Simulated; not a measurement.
# Calculations on CaBr$_{2}$

## 1. Relaxation

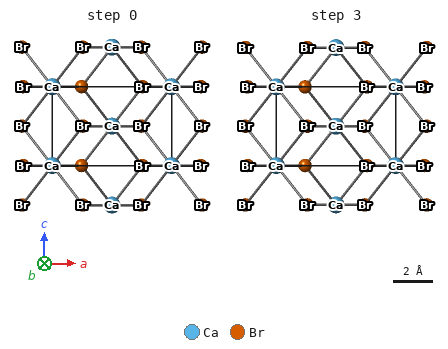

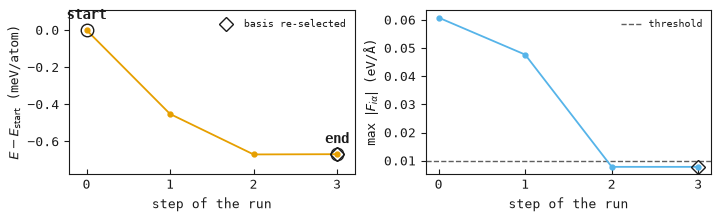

First and last geometry of a relaxation of crystalline CaBr2 (set up in Pnnm), with the history of the run. The picture is a ball-and-stick view of the cell of the calculation, seen along the b axis.

Case: volume × 0.88, shape and atoms relaxed.

The calculation used DFT r2SCAN, scalar-relativistic, plane waves, PAW.

The input:
```yaml
crystal:
  lattice:
    - [6.2717778541, 0.0, 0.0]
    - [0.0, 6.700286049, 0.0]
    - [0.0, 0.0, 4.1499331198]
  atoms:
    - { symbol: Ca, position: [0.0, 0.0, 0.0] }
    - { symbol: Ca, position: [0.5, 0.5, 0.5] }
    - { symbol: Br, position: [0.2450940865, 0.3503261628, 0.0] }
    - { symbol: Br, position: [0.7549059135, 0.6496738372, 0.0] }
    - { symbol: Br, position: [0.7450940865, 0.1496738372, 0.5] }
    - { symbol: Br, position: [0.2549059135, 0.8503261628, 0.5] }
basis:
  ecutwfc: 500
kpoints:
  mp_grid: { grid: [4, 4, 6] }
hamiltonian:
  xc: r2scan
scf:
  occupations: { method: gaussian, width: 0.02 }
output:
  forces: true
  stress: true
  eigenvalues: true
  write_density: true
  write_potential: true
  elf: true
  volumetric_format: npy
relax:
  adjacent_minimum: "off"
  f_tol: 0.01
  max_steps: 30
  cell: { stress_tol: 0.1, fix: [volume] }
```

Run as
```bash
dft run input.yaml --threads 1 --pin off --max-ram 2560MiB --backend cpu --events-out ev --progress --plain --runs-dir out
```

Question: Did the run converge, and what did it change?

Answer: It converged. The largest moves relative to the cell, 0.032 Å, are those of Br3, Br4, Br5 and Br6. Br3 goes along [−2 1 0]. Ca stays in place. The drawn cell changes at constant volume: a 6.272 → 6.273 Å (0.0 %), b 6.700 → 6.719 Å (+0.3 %), c 4.150 → 4.137 Å (−0.3 %). Some distances before and after: Ca1–Br5 2.805 → 2.812 Å. The space group stays Pnnm (No. 58). Over 2 accepted moves (3 points after the start) the energy falls by 0.7 meV per atom. The largest force component goes from 0.061 to 0.0078 eV/Å. The pressure goes from 4.34 to 4.14 GPa. At 1 point the geometry stayed and the basis and grid were re-selected for the new cell (energy shift of less than 0.05 meV per atom at most each time). The run took 79 s on 1 thread of Arm Neoverse V2 (shared host), peak memory 0.8 GiB.

```csv
step,"E − E(0), meV/atom","largest force component, eV/Å","pressure, GPa",note
0,0.00,0.0608,4.34,
1,-0.45,0.0477,4.04,
2,-0.67,0.0078,4.14,
3,-0.67,0.0078,4.14,"same geometry, new basis"
```

## 2. Relaxation

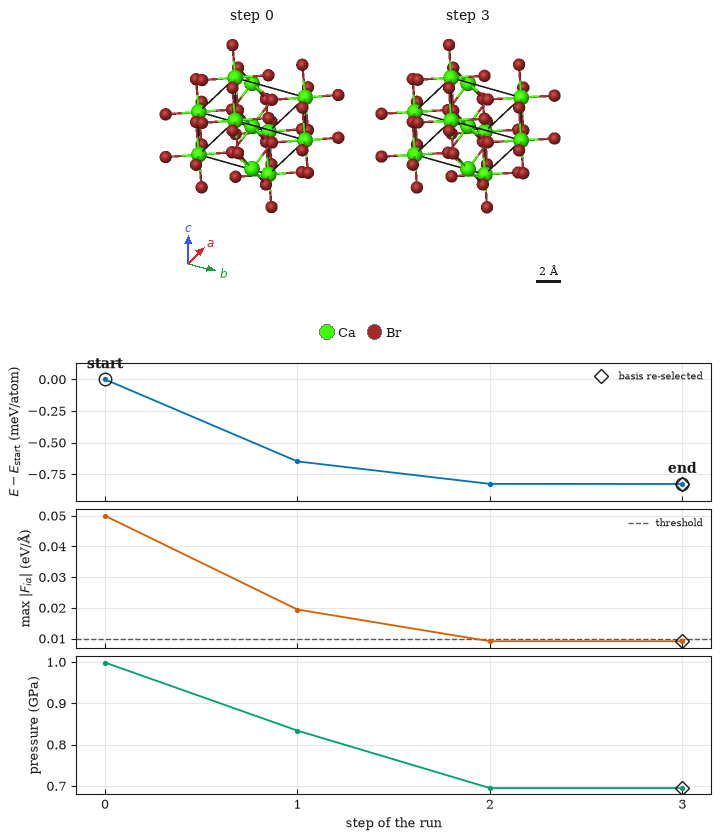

First and last geometry of a relaxation of crystalline CaBr$_{2}$ (set up in Pnnm), with the history of the run. A ball-and-stick model of the cell of the calculation, seen from a free direction.

Case: volume × 0.97, shape and atoms relaxed.

Method: DFT r2SCAN, scalar-relativistic, plane waves, PAW. (plane-wave cutoff 500 eV; k-point mesh 4 × 4 × 6; occupations gaussian; smearing width 0.02 eV; no spin polarisation; cell relaxed at fixed volume; force threshold 0.01 eV/Å; at most 30 steps)

What do the curves and the structures tell?

Answer. It converged. The energy falls by 0.8 meV per atom in 2 accepted moves (3 points after the start). Largest force component: 0.05 eV/Å at the start, 0.0091 eV/Å at the end. The pressure goes from 1.00 to 0.70 GPa. The SCF was repeated once at an unchanged geometry on a basis and grid sized afresh for the cell, which shifted the energy by less than 0.05 meV per atom at most. The largest moves relative to the cell, 0.073 Å, are those of Br atoms. Ca stays in place. The drawn cell changes at constant volume: a 6.525 → 6.496 Å (−0.4 %), b 6.862 → 6.878 Å (+0.2 %), c 4.293 → 4.302 Å (+0.2 %). Among the contacts that change: Br–Ca 2.868 → 2.881 Å, Br–Ca 2.885 → 2.890 Å. The space group stays Pnnm (No. 58). The run took 83 s on 1 thread of Arm Neoverse V2, with other jobs on the host, peak memory 0.84 GiB.

| step | E − E(0), meV/atom | largest force component, eV/Å | pressure, GPa | note |
| --- | --- | --- | --- | --- |
| 0 | 0.00 | 0.0500 | 1.00 |  |
| 1 | -0.65 | 0.0195 | 0.83 |  |
| 2 | -0.83 | 0.0091 | 0.70 |  |
| 3 | -0.83 | 0.0091 | 0.70 | same geometry, new basis |

## 3. A change

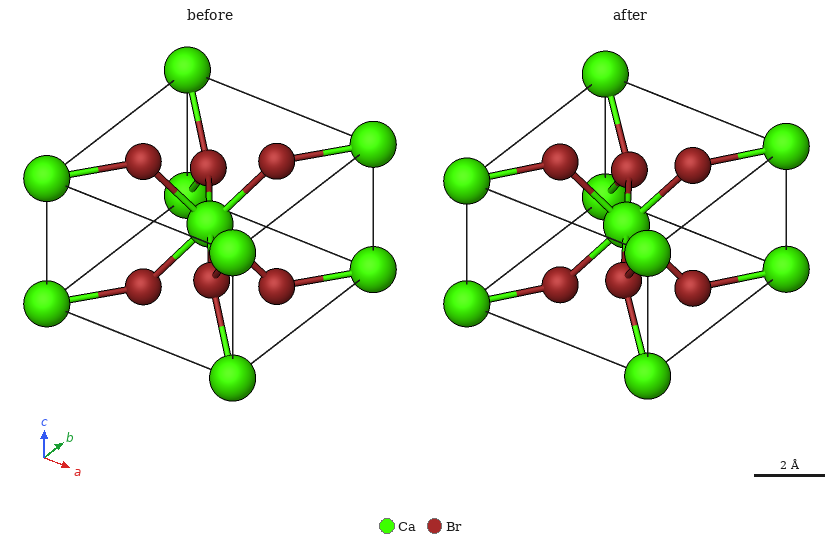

Left: solid CaBr$_{2}$ (set up in Pnnm). Right: the same structure after one change, at the same scale. A ball-and-stick model of the cell of the calculation, seen from a free direction.

Method: DFT r2SCAN, scalar-relativistic, plane waves, PAW. (plane-wave cutoff 500 eV; k-point mesh 4 × 4 × 6; occupations gaussian; smearing width 0.02 eV; no spin polarisation)

Q: What was changed?

A: The volume is changed by −6.0 %. The cell's shape and the atoms are relaxed at that volume.

Q: What does the change do?

A: Cell: a 6.592 → 6.417 Å (−2.6 %), b 6.932 → 6.829 Å (−1.5 %), c 4.337 → 4.251 Å (−2.0 %). Volume −6.0 %. The largest moves relative to the cell, 0.11 Å, are those of Br atoms. Ca stays in place. Among the bonded contacts that change: Br–Ca 2.915 → 2.864 Å, Br–Ca 2.897 → 2.859 Å. The space group stays Pnnm (No. 58). It costs 9.4 meV per atom. Pressure: 0.0 GPa before, 1.6 GPa after.

## 4. A change

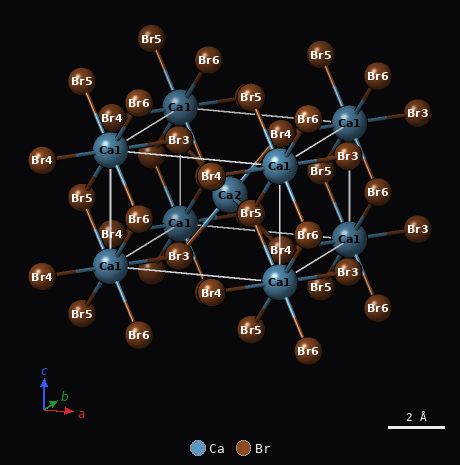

Reference structure: crystalline CaBr$_{2}$ (set up in Pnnm). A ball-and-stick model of the cell of the calculation, seen slightly off an axis.

Method: DFT r2SCAN, scalar-relativistic, plane waves, PAW. Settings: plane-wave cutoff 500 eV; k-point mesh 4 × 4 × 6; occupations gaussian; smearing width 0.02 eV; no spin polarisation.

Now this is done to it. The volume is changed by −3.0 %. The cell's shape and the atoms are relaxed at that volume.

Input
```yaml
crystal:
  lattice:
    - [6.5251374162, 0.0, 0.0]
    - [0.0, 6.8616366619, 0.0]
    - [0.0, 0.0, 4.2933549154]
  atoms:
    - { symbol: Ca, position: [0.0, 0.0, 0.0] }
    - { symbol: Ca, position: [0.5, 0.5, 0.5] }
    - { symbol: Br, position: [0.2642156775, 0.3371614982, 0.0] }
    - { symbol: Br, position: [0.7357843225, 0.6628385018, 0.0] }
    - { symbol: Br, position: [0.7642156775, 0.1628385018, 0.5] }
    - { symbol: Br, position: [0.2357843225, 0.8371614982, 0.5] }
basis:
  ecutwfc: 500
kpoints:
  mp_grid: { grid: [4, 4, 6] }
hamiltonian:
  xc: r2scan
scf:
  occupations: { method: gaussian, width: 0.02 }
output:
  forces: true
  stress: true
  eigenvalues: true
relax:
  adjacent_minimum: "off"
  f_tol: 0.01
  max_steps: 30
  cell: { stress_tol: 0.1, fix: [volume] }
```

Command:
```bash
dft run input.yaml --threads 1 --pin off --max-ram 2560MiB --backend cpu --events-out ev --progress --plain --runs-dir out
```

What is the effect?

The volume changes by −3.0 %, with a 6.592 → 6.496 Å (−1.4 %), b 6.932 → 6.878 Å (−0.8 %), c 4.337 → 4.302 Å (−0.8 %). The largest moves relative to the cell, 0.073 Å, are those of Br3, Br4, Br5 and Br6. Br6 goes roughly along [1 1 0]. Ca stays in place. Near-neighbour distances before and after: Br–Ca 2.915 → 2.890 Å, Br–Ca 2.897 → 2.881 Å. The space group stays Pnnm (No. 58). Energy change: +2.2 meV per atom. The pressure goes from 0.0 to 0.7 GPa.

Drawn alike, the variant:

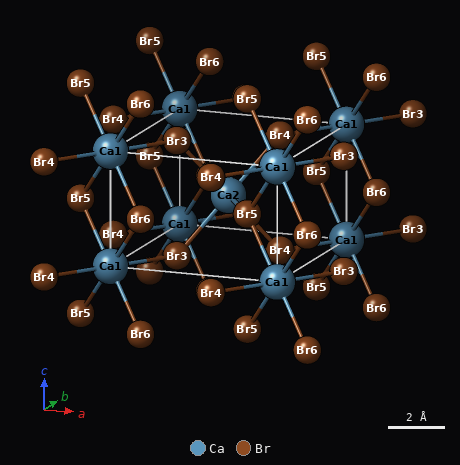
